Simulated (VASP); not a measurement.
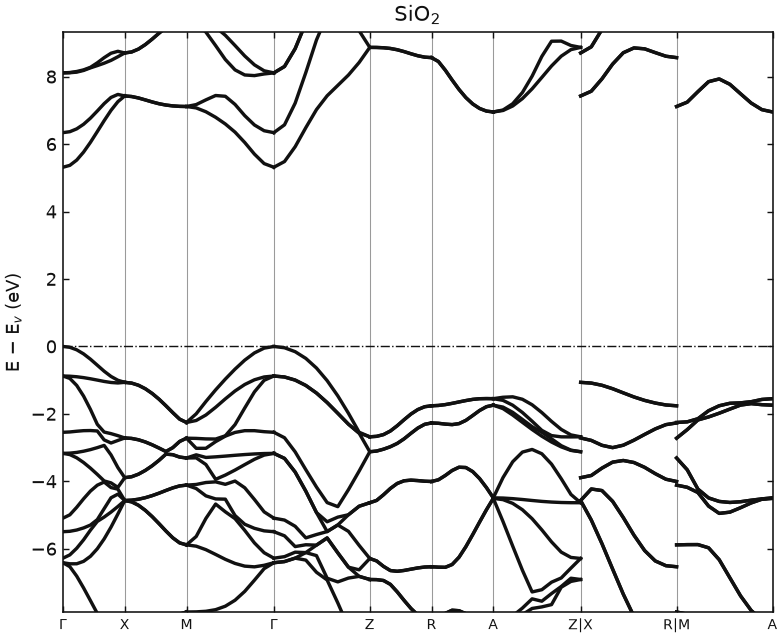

Band structure. Energies are counted from the top of the valence band.

Calculation on rutile-type SiO₂, space group P4_2/mnm, 6 atoms in the cell; a = 4.183 Å, c = 2.693 Å (tetragonal axes).

Method: PBEsol, VASP PAW PBE potentials, release 64 (Si, O), no spin polarisation, no spin-orbit coupling, 2×2×3 k mesh, 520 eV cutoff, Gaussian smearing of 0.02 eV (VASP 6.6.1).

> Metal, semiconductor or insulator, and what is the gap?

The bands leave a gap. The gap along this path is 5.31 eV and direct: both edges lie at Γ.

> How many bands meet at the valence-band top?

The top valence level at Γ is a single band, not degenerate (spin aside).

The k mesh is coarse (spacing up to 0.78 Å⁻¹), so the values aren't converged. The PAW data sets were made with another functional. LDA, GGA and most meta-GGA functionals understate gaps. The usual form of SiO2 is α-quartz. The cell was derived from a database entry in an earlier step, so it needn't be the measured one.

The PBEsol band structure behind this (6 atoms in its input) took 21 s of wall time on 2 MPI ranks of Intel Xeon Platinum 8375C (Ice Lake). Command: `mpirun -np 2 vasp_std > vasp.out`. The host was shared, so the time is rough.
